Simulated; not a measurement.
## Ba$_{4}$Ti$_{4}$NO$_{11}$: field-gradient calculation (part 2 of 2)

Continued. System: Ba$_{4}$Ti$_{4}$NO$_{11}$ (defect cell, 20 atoms in the cell). Method: DFT, PBE, plane waves, PAW, spin-polarised; cutoff 420 eV, 3×3×3 k-mesh, Fermi–Dirac smearing of 0.01 eV, collinear spins. The structure derives from an entry of the Crystallography Open Database. Some settings of this run were made unusual or wrong on purpose.

Geometry of the input (Å; fractional positions):
```
-4.0060  4.0060  4.0060
4.0060  -4.0060  4.0060
4.0060  4.0060  -4.0060
Ba 0.5000  0.5000  0.5000
Ba 0.0000  0.0000  0.5000
Ba -0.0000  0.5000  0.0000
Ba 0.5000  -0.0000  -0.0000
Ti 0.0000  0.0000  0.0000
Ti 0.5000  0.5000  0.0000
Ti 0.5000  0.0000  0.5000
Ti 0.0000  0.5000  0.5000
N  0.0000  0.2500  0.2500
O  0.5000  0.7500  0.2500
O  0.5000  0.2500  0.7500
O  0.0000  0.7500  0.7500
O  0.2500  0.0000  0.2500
O  0.7500  0.5000  0.2500
O  0.7500  0.0000  0.7500
O  0.2500  0.5000  0.7500
O  0.2500  0.2500  0.0000
O  0.7500  0.7500  0.0000
O  0.7500  0.2500  0.5000
O  0.2500  0.7500  0.5000
```

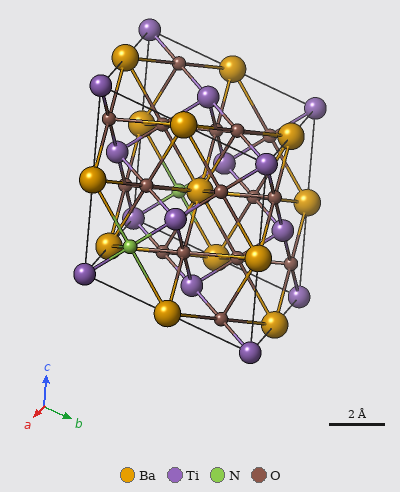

*The structure (ball-and-stick view of the cell of the calculation, seen slightly off an axis).*

Output, continued
```
--- PAW observables at the nuclei: V_zz in 10²¹ V/m², potentials from the cell's mean, atoms counted from 1 ---
  atom   1  Ba V_zz =    -0.310119   η = 0.5362   by run symmetry: allowed   C_q = -1.7697 MHz
            electrostatic potential = -9627.922887 V   contact ρ = 2065458.527916 e/Å³   contact ρ_s (e/Å³): all electrons +0.045350, valence +0.025463
  atom   2  Ba V_zz =    -0.310119   η = 0.5362   by run symmetry: allowed   C_q = -1.7697 MHz
            electrostatic potential = -9627.922887 V   contact ρ = 2065458.527916 e/Å³   contact ρ_s (e/Å³): all electrons +0.045350, valence +0.025463
  atom   3  Ba V_zz =    -0.310119   η = 0.5362   by run symmetry: allowed   C_q = -1.7697 MHz
            electrostatic potential = -9627.922887 V   contact ρ = 2065458.527916 e/Å³   contact ρ_s (e/Å³): all electrons +0.045350, valence +0.025463
  atom   4  Ba V_zz =    -0.310119   η = 0.5362   by run symmetry: allowed   C_q = -1.7697 MHz
            electrostatic potential = -9627.922887 V   contact ρ = 2065458.527916 e/Å³   contact ρ_s (e/Å³): all electrons +0.045350, valence +0.025463
  atom   5  Ti V_zz =    -3.161131   η = 0.0000   by run symmetry: allowed   C_q = -18.8796 MHz
            electrostatic potential = -2530.473726 V   contact ρ = 56791.045525 e/Å³   contact ρ_s (e/Å³): all electrons -0.074207, valence -0.143314
  atom   6  Ti V_zz =    +0.090245   η = 0.0000   by run symmetry: allowed   C_q = +0.5390 MHz
            electrostatic potential = -2530.042544 V   contact ρ = 56790.872757 e/Å³   contact ρ_s (e/Å³): all electrons -0.007945, valence -0.028035
  atom   7  Ti V_zz =    +0.090245   η = 0.0000   by run symmetry: allowed   C_q = +0.5390 MHz
            electrostatic potential = -2530.042544 V   contact ρ = 56790.872757 e/Å³   contact ρ_s (e/Å³): all electrons -0.007945, valence -0.028035
  atom   8  Ti V_zz =    -3.161131   η = 0.0000   by run symmetry: allowed   C_q = -18.8796 MHz
            electrostatic potential = -2530.473726 V   contact ρ = 56791.045525 e/Å³   contact ρ_s (e/Å³): all electrons -0.074207, valence -0.143314
  atom   9  N  V_zz =    -5.404254   η = 0.0000   by run symmetry: allowed   C_q = -2.6710 MHz
            electrostatic potential = -520.003730 V   contact ρ = 1417.869627 e/Å³   contact ρ_s (e/Å³): all electrons +0.225490, valence +0.783949
  atom  10  O  V_zz =    +2.195741   η = 0.0630   by run symmetry: allowed   C_q = -1.3581 MHz
            electrostatic potential = -627.939265 V   contact ρ = 2157.527887 e/Å³   contact ρ_s (e/Å³): all electrons +0.032326, valence +0.085241
  atom  11  O  V_zz =    +2.195741   η = 0.0630   by run symmetry: allowed   C_q = -1.3581 MHz
            electrostatic potential = -627.939265 V   contact ρ = 2157.527887 e/Å³   contact ρ_s (e/Å³): all electrons +0.032326, valence +0.085241
  atom  12  O  V_zz =    +1.388516   η = 0.0000   by run symmetry: allowed   C_q = -0.8588 MHz
            electrostatic potential = -628.276538 V   contact ρ = 2157.524612 e/Å³   contact ρ_s (e/Å³): all electrons -0.026350, valence -0.012403
  atom  13  O  V_zz =    +2.325940   η = 0.4530   by run symmetry: allowed   C_q = -1.4386 MHz
            electrostatic potential = -628.004035 V   contact ρ = 2157.526912 e/Å³   contact ρ_s (e/Å³): all electrons +0.039788, valence +0.093264
  atom  14  O  V_zz =    +2.325940   η = 0.4530   by run symmetry: allowed   C_q = -1.4386 MHz
            electrostatic potential = -628.004035 V   contact ρ = 2157.526912 e/Å³   contact ρ_s (e/Å³): all electrons +0.039788, valence +0.093264
  atom  15  O  V_zz =    +2.325940   η = 0.4530   by run symmetry: allowed   C_q = -1.4386 MHz
            electrostatic potential = -628.004035 V   contact ρ = 2157.526912 e/Å³   contact ρ_s (e/Å³): all electrons +0.039788, valence +0.093264
  atom  16  O  V_zz =    +2.325940   η = 0.4530   by run symmetry: allowed   C_q = -1.4386 MHz
            electrostatic potential = -628.004035 V   contact ρ = 2157.526912 e/Å³   contact ρ_s (e/Å³): all electrons +0.039788, valence +0.093264
  atom  17  O  V_zz =    +2.325940   η = 0.4530   by run symmetry: allowed   C_q = -1.4386 MHz
            electrostatic potential = -628.004035 V   contact ρ = 2157.526912 e/Å³   contact ρ_s (e/Å³): all electrons +0.039788, valence +0.093264
  atom  18  O  V_zz =    +2.325940   η = 0.4530   by run symmetry: allowed   C_q = -1.4386 MHz
            electrostatic potential = -628.004035 V   contact ρ = 2157.526912 e/Å³   contact ρ_s (e/Å³): all electrons +0.039788, valence +0.093264
  atom  19  O  V_zz =    +2.325940   η = 0.4530   by run symmetry: allowed   C_q = -1.4386 MHz
            electrostatic potential = -628.004035 V   contact ρ = 2157.526912 e/Å³   contact ρ_s (e/Å³): all electrons +0.039788, valence +0.093264
  atom  20  O  V_zz =    +2.325940   η = 0.4530   by run symmetry: allowed   C_q = -1.4386 MHz
            electrostatic potential = -628.004035 V   contact ρ = 2157.526912 e/Å³   contact ρ_s (e/Å³): all electrons +0.039788, valence +0.093264
--- Band table (eV; the first three rows and the last of 12) ---
  k-point 0 ↑: bands = ["-46.2769", "-46.2760", "-45.9155", "-45.9148", "-22.5487", "-22.5234", "-22.5234", "-22.5217", "-22.5217", "-22.4985", "-22.2070", "-22.2070", "-22.2045", "-22.2045", "-22.1360", "-22.0943", "-14.3586", "-14.1625", "-14.1625", "-14.1618", "-6.5758", "-6.2580", "-6.2548", "-6.1496", "-5.9393", "-5.9325", "-5.8705", "-5.8705", "-5.8692", "-5.8692", "-5.7540", "-2.2767", "0.3915", "0.3915", "0.3927", "0.4052", "0.4052", "0.4378", "0.4378", "0.4453", "0.8207", "0.8241", "0.8303", "0.8783", "5.9945", "6.0454", "6.1488", "6.2978", "6.2978", "6.2990", "6.4476", "6.4839", "6.8622", "7.6057", "7.6057", "7.6250", "7.6665", "7.7441", "7.7441", "8.0168", "8.0168", "8.0730", "8.5672", "8.5672", "9.0370", "9.0902", "9.1546", "9.1546", "9.3640", "9.3782", "9.4149", "9.4149", "9.6407", "9.6407", "10.1832", "10.1832", "10.1916", "10.4635", "10.4932", "10.4932", "12.1859", "12.1920", "12.1920", "13.8065", "13.9288", "13.9288", "13.9542", "13.9542", "14.0260", "14.3491", "14.3539", "14.3811", "14.4808", "14.4808", "15.1717", "15.2399", "15.3354", "15.3948", "15.5815", "17.8353", "18.0004", "18.0669", "18.1621", "18.1869", "18.3724", "18.5747", "18.6488", "18.6488", "18.6604", "18.8849", "18.9430", "18.9430", "20.2286", "20.2286", "20.2360", "20.2504", "20.3754", "20.3754", "20.4215", "20.4641"]
  k-point 1 ↑: bands = ["-46.2767", "-46.2763", "-45.9153", "-45.9149", "-22.5363", "-22.5231", "-22.5222", "-22.5216", "-22.5207", "-22.5112", "-22.2081", "-22.2068", "-22.2064", "-22.2052", "-22.1265", "-22.1040", "-14.3025", "-14.2041", "-14.1650", "-14.1643", "-6.5795", "-6.4669", "-6.2768", "-6.1959", "-5.9109", "-5.8994", "-5.8762", "-5.8331", "-5.7943", "-5.7936", "-5.6896", "-2.2271", "0.2196", "0.2286", "0.3298", "0.3781", "0.4302", "0.5226", "0.5437", "0.6150", "0.6209", "0.6535", "0.7141", "0.8788", "6.1855", "6.1933", "6.4595", "6.7803", "6.7916", "6.8445", "6.8515", "6.9278", "7.2172", "7.3775", "7.5886", "7.6276", "7.7232", "7.8334", "7.8709", "7.8902", "7.9087", "8.0031", "8.2316", "8.3659", "8.5247", "8.6885", "8.9062", "8.9885", "9.1627", "9.2814", "9.3037", "9.3930", "9.4491", "9.5468", "9.6534", "9.8450", "9.9080", "10.0046", "10.2045", "10.2372", "12.6611", "12.7918", "12.9661", "13.5011", "13.6257", "13.7033", "13.7901", "14.0570", "14.0625", "14.0966", "14.2272", "14.3044", "14.6937", "15.0929", "15.4243", "15.9144", "16.1553", "16.2966", "16.4995", "17.2599", "17.6024", "17.7593", "17.8409", "18.3617", "18.4522", "18.4629", "18.5201", "18.7561", "18.8087", "18.9222", "18.9264", "18.9464", "19.0950", "19.2121", "19.2350", "19.4292", "19.7145", "19.7422", "19.9268", "20.1076"]
  k-point 2 ↑: bands = ["-46.2767", "-46.2763", "-45.9153", "-45.9149", "-22.5364", "-22.5222", "-22.5217", "-22.5206", "-22.5203", "-22.5111", "-22.2084", "-22.2079", "-22.2070", "-22.2066", "-22.1266", "-22.1040", "-14.2281", "-14.2276", "-14.2266", "-14.1487", "-6.5749", "-6.5373", "-6.3647", "-6.0973", "-5.9059", "-5.8749", "-5.8486", "-5.8210", "-5.8183", "-5.7902", "-5.6737", "-2.1836", "0.0358", "0.0673", "0.3788", "0.3862", "0.3878", "0.4493", "0.4529", "0.4661", "0.5903", "0.8370", "0.8381", "1.0723", "6.3859", "6.5871", "6.5969", "6.6419", "6.8799", "7.0352", "7.2411", "7.2417", "7.3719", "7.4148", "7.5477", "7.5578", "7.7209", "7.7315", "7.7835", "7.8714", "7.9334", "8.0168", "8.0249", "8.0607", "8.0893", "8.5514", "8.6107", "8.7650", "9.3209", "9.3629", "9.4409", "9.4487", "9.5032", "9.5589", "9.5931", "9.6355", "9.7116", "9.8061", "10.0564", "10.1660", "13.0618", "13.0733", "13.0821", "13.5306", "13.6253", "13.6534", "13.6854", "13.6919", "13.7532", "14.1063", "14.2212", "14.2352", "15.3212", "15.3908", "15.6052", "16.4932", "16.5190", "16.6138", "17.1158", "17.3818", "17.3878", "17.4736", "17.5142", "17.7558", "17.7912", "17.8480", "18.1772", "18.2193", "18.3052", "18.8459", "18.8894", "19.0242", "19.3573", "19.4058", "19.4310", "19.4361", "19.4715", "19.5176", "19.5682", "19.5763"]
  k-point 5 ↓: bands = ["-46.2870", "-46.2866", "-45.9505", "-45.9501", "-22.5489", "-22.5330", "-22.5330", "-22.5308", "-22.5308", "-22.5236", "-22.2363", "-22.2363", "-22.2350", "-22.2350", "-22.1706", "-22.1481", "-14.2628", "-14.2152", "-14.2152", "-14.1073", "-6.6891", "-6.6796", "-6.4580", "-5.8605", "-5.8557", "-5.8101", "-5.6875", "-5.6875", "-5.6430", "-5.6368", "-5.6368", "-1.4119", "-0.1046", "-0.1046", "-0.0274", "0.5612", "0.5612", "0.5761", "0.5761", "0.6653", "0.6689", "0.7297", "0.7620", "1.2335", "6.0146", "6.3112", "6.3166", "6.5161", "6.7321", "7.2487", "7.3818", "7.4137", "7.4137", "7.5863", "7.7122", "7.7122", "7.7482", "7.7482", "7.9964", "7.9964", "8.0701", "8.2513", "8.2916", "8.5983", "8.6801", "8.6801", "8.8190", "8.8190", "8.8252", "9.2563", "9.3365", "9.3365", "9.6683", "9.6683", "9.7579", "9.7579", "9.8227", "10.2620", "10.7333", "10.7333", "12.2700", "12.8245", "12.8245", "13.6513", "13.6513", "13.7910", "13.9666", "13.9666", "13.9925", "14.3463", "14.5110", "14.5315", "14.5315", "14.7509", "14.9073", "16.0544", "16.6996", "16.8870", "16.9187", "17.1055", "17.5404", "17.7237", "17.7237", "17.8569", "17.8569", "17.9905", "18.0714", "18.4754", "18.4754", "18.6441", "18.9867", "18.9929", "19.3563", "19.4748", "19.6841", "19.7552", "19.7552", "20.0288", "20.2974", "20.2974"]
--- Löwdin populations: 20 sites ---
  site symbol       q [e]    m [muB]
     0     Ba      8.2251     0.0041
     1     Ba      8.2251     0.0041
     2     Ba      8.2251     0.0041
     3     Ba      8.2251     0.0041
     4     Ti     10.8267    -0.0447
     5     Ti     10.7826    -0.0146
     6     Ti     10.7826    -0.0146
     7     Ti     10.8267    -0.0447
     8      N      5.8529     0.6955
     9      O      6.8686     0.0394
    10      O      6.8686     0.0394
    11      O      6.9002     0.0089
    12      O      6.8703     0.0406
    13      O      6.8703     0.0406
    14      O      6.8703     0.0406
    15      O      6.8703     0.0406
    16      O      6.8703     0.0406
    17      O      6.8703     0.0406
    18      O      6.8703     0.0406
    19      O      6.8703     0.0406
  spilling = 0.008983 (of n_electrons = 159.000000)
```

Outcome

| quantity | value |
| --- | --- |
| outcome | converged |
| electrons treated | 159 |
| free energy | −40452.0253 eV |
| Fermi energy | 10.779 eV |
| net moment of the cell | 1.00 μB |
| integrated absolute moment | 1.22 μB |
| pressure | 3.19 GPa |
| field gradient V_zz (10²¹ V/m²) | Ba −0.31, Ba −0.31, Ba −0.31, Ba −0.31, Ti −3.16, Ti 0.0902, Ti 0.0902, Ti −3.16 (the first 8 of 20 sites) |
| largest force (length of the vector) | 0.216 eV/Å |
| hardware | 1 thread of Intel Xeon (Sapphire Rapids), 16 GiB of memory available, shared host |
| wall time | 59 s |
| peak memory | 0.96 GiB |

This input holds a deliberate fault: a spin that needn't suit the system (`magnetization`). It hardly changed the energy here: the run converged to that of the sound run within 1 meV per atom. The program warns: the field gradients leave out spin–orbit coupling.
